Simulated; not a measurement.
**Single-point calculation, with input and output: TiCo (part 1 of 2)**

System: TiCo (Pm-3m, 4 atoms in the cell).
Method: DFT, PBE, plane waves, PAW, Ueff = 3 eV on Ti d, spin-polarised.

The structure derives from a Materials Project entry. Figures and captions count atoms from 1; the log counts them from 0 in places.

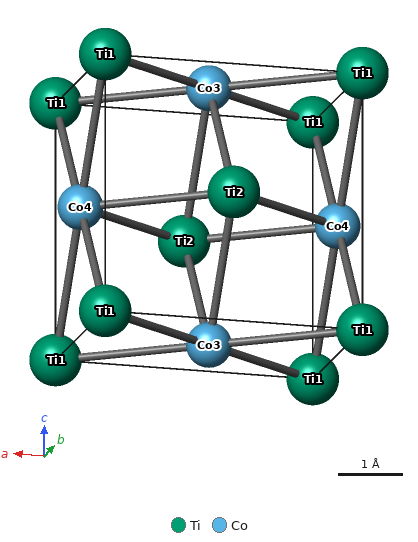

**Figure 1.** The structure (ball-and-stick view of the cell of the calculation, seen at an oblique angle; atoms are numbered from 1 in the order of the input).

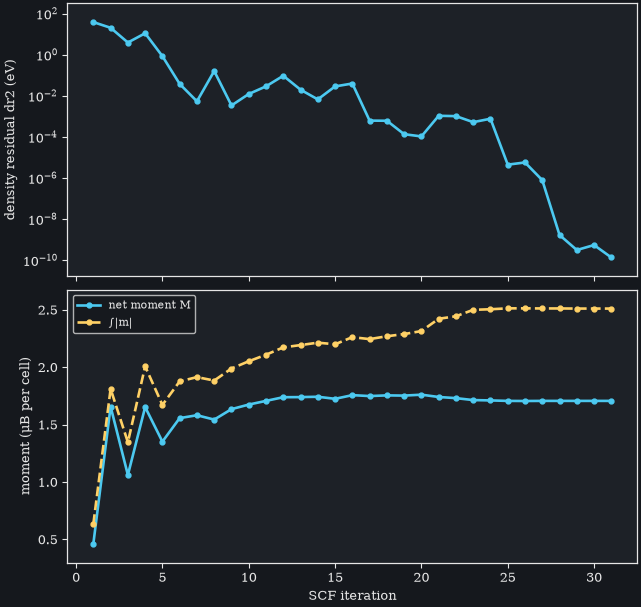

**Figure 2.** Convergence of the self-consistent field: density residual dr2 and magnetic moment against the SCF iteration. The residual falls unevenly and jumps up by a factor of two or more 7 times on the way down. The net moment goes from 0.5 to 1.7 μB per cell.

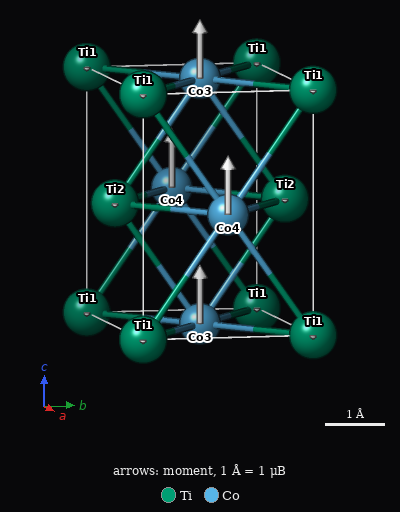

**Figure 3.** Magnetic moments of the sites as white arrows (ball-and-stick view of the cell of the calculation, seen slightly off an axis; atoms are numbered from 1 in the order of the input); small moments hardly show. The run is collinear, so the axis drawn is arbitrary. Site moments: Co3, Co4 (1.03 μB); Ti1, Ti2 (−0.08 μB). They are counted near the atoms and needn't add up to the moment of the cell.

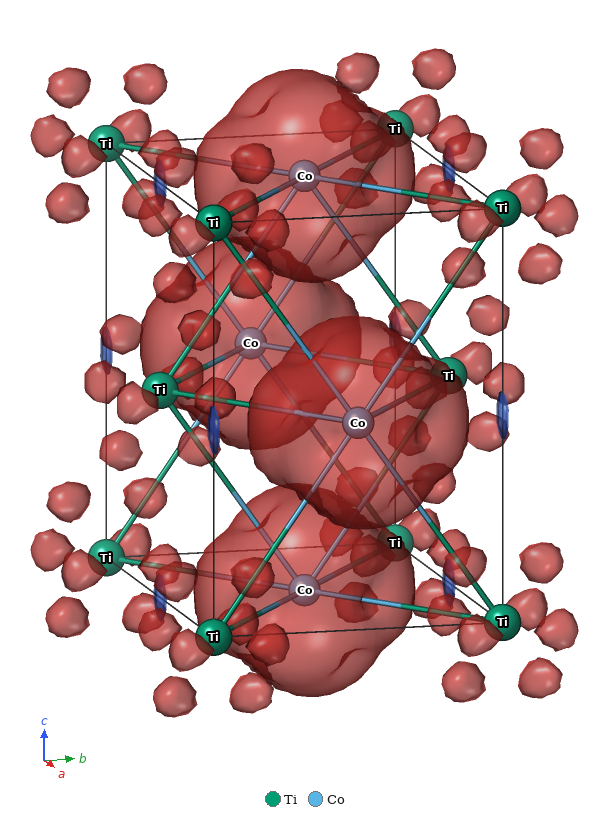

**Figure 4.** Isosurfaces of the magnetisation density (up minus down) at +0.015 (red) and −0.015 e/Å³ (blue), seen slightly off an axis. Sticks mark near contacts. The outline is the calculation cell. The cell of the calculation (4 atoms) carries 1.7 μB net. In a PAW calculation such maps are meaningful between the atoms, not at the nuclei.

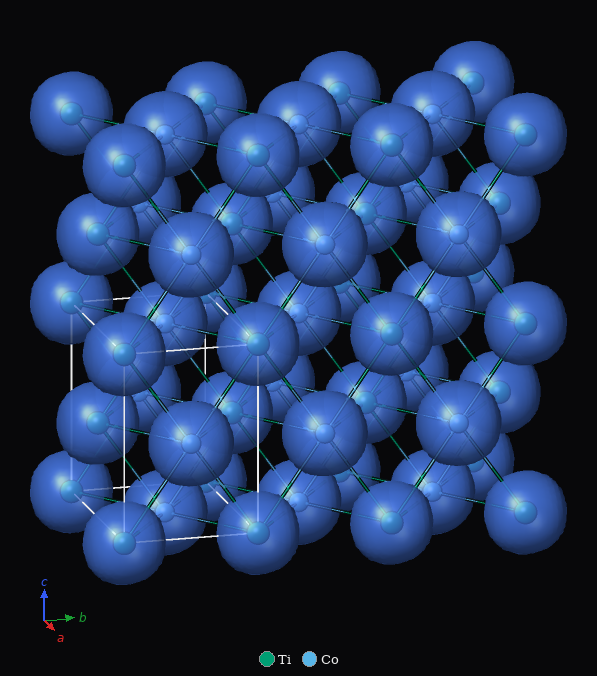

**Figure 5.** Isosurface of the valence electron density at 0.6 e/Å³ (blue), seen slightly off an axis. Sticks mark near contacts. The outline is the calculation cell. At this value the density breaks into separate islands; it holds about 80 % of the electrons treated as valence (semicore included). It is pinched off along the Ti–Co (2.59 Å) contacts. On the grid the lowest density along these lines, outside the cores, is 0.29 e/Å³ (Ti–Co, 2.59 Å).

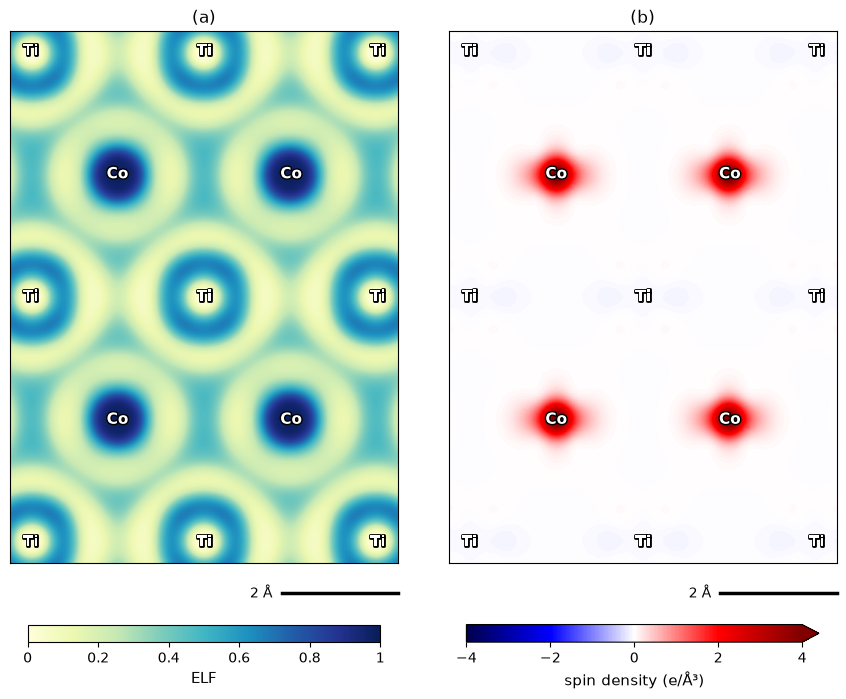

**Figure 6.** (a) electron localisation function; (b) spin density (up minus down) on the (111) plane of the calculation cell. The plane passes through Ti and Co nuclei. Ti–Co (2.59 Å): the ELF is about 0.25 at the midpoint (no shared electron pair). The strong features right at Ti and Co lie inside the PAW spheres (semicore, d or f shells) and say nothing about bonding. The cell of the calculation (4 atoms) carries 1.7 μB net.

The input that produced these results follows, with the program's output.

## Input file
```yaml
crystal:
  lattice:
    - [0.0, 2.98611099, 2.98611099]
    - [2.98611099, 0.0, 0.0]
    - [0.0, 2.98611099, -2.98611099]
  atoms:
    - { symbol: Ti, position: [0.0, 0.0, 0.0] }
    - { symbol: Ti, position: [0.5, 0.0, 0.5] }
    - { symbol: Co, position: [0.5, 0.5, 0.0], spin: 1.0 }
    - { symbol: Co, position: [0.0, 0.5, 0.5], spin: 1.0 }
magnetization:
  spin_polarized: true
kpoints:
  mp_grid: { grid: [8, 12, 8] }
scf:
  occupations: { method: tetrahedron_uncorrected }
  lower_state_search: "off"
hamiltonian:
  xc: pbe
  pseudopotentials: { kind: paw }
  hubbard: { sites: [{ species: Ti, l: d, u_eff: 3.0 }], double_counting: fll }
output:
  forces: true
  stress: true
  eigenvalues: true
  populations: true
  write_density: true
  write_potential: true
  elf: true
  volumetric_format: npy
```

Command:
```bash
dft run input.yaml --threads 2 --pin off --max-ram 6144MiB --backend cpu --events-out ev --progress --plain --runs-dir out
```

## Log
```
Ti: projections on atomic orbitals take those of the free atom [Ne] 3s2 3p6 3d2 4s2, of charge +0.00 (hamiltonian.pseudopotentials.projection_atoms); the dataset's partial waves leave at most 4.1e-7 of an orbital's norm unspanned inside its sphere
Co: projections on atomic orbitals take those of the free atom [Ne] 3s2 3p6 3d7 4s2, of charge +0.00 (hamiltonian.pseudopotentials.projection_atoms); the dataset's partial waves leave at most 1.4e-6 of an orbital's norm unspanned inside its sphere
Engine: dft, x86_64-unknown-linux-gnu
Pseudopotentials: kind: paw
Pseudopotential: Ti, paw, valence charge 12, recommended cutoff 420 eV (normal), Ti.paw
Pseudopotential: Co, paw, valence charge 17, recommended cutoff 420 eV (normal), Co.paw
Functional definition: PBE
  parameter kappa = 0.804
  parameter beta = 0.06672455060314922
  exchange = pbe_x(kappa = kappa, mu = beta*pi^2/3)
  correlation = pbe_c(beta = beta)
Crystal: 4 atoms, lattice volume = 53.253 Å³
Basis set: ecut = 420 eV, 1021 PW (Γ), exchange–correlation on 60×40×60 points (8 copies of the dense FFT grid, shifted against one another)
Bands: 36, of which v1, the nominal top of the filled ones, is band 29 counted from 1 (28 counted from 0)
Symmetry: 32 space group operations
Space group: Pm-3m (ITA 221), of the structure as read, at distance tolerance 3.8e-5 Å
Magnetic group: BNS 221.92 (UNI 1594), of the structure as read, at distance tolerance 3.8e-5 Å
k-points: 105 of 768
Non-local potential: Ti, projectors of the file, l = 0: 3, l = 1: 2, l = 2: 3, l = 3: 1
Non-local potential: Co, projectors of the file, l = 0: 3, l = 1: 2, l = 2: 3, l = 3: 1
PAW form: soft (Blöchl's): semilocal exchange-correlation on the pseudo side does not see the compensation charge
PAW one-centre angular grid: Ti, 590 points (default); XC on 64 Gauss nodes
PAW one-centre angular grid: Co, 590 points (default); XC on 64 Gauss nodes
Initial density: superposition of atomic densities (chi_scale 0.1, normalization cell)
Starting moments: Σ|m| = 2 μB on 2 of 4 sites
Initial wavefunctions: pseudopotential atomic-orbital guess
Functional: x = pbe(κ = 0.804, μ = 0.2195149727645171), c = pbe(β = 0.06672455060314922)
```

Cost: the run behind this (4 atoms in its input) took 22 s of wall time on 2 threads of Intel Xeon 6975P-C (Granite Rapids), with a peak memory of 0.75 GiB. The host was shared with other jobs. The program was a development build.
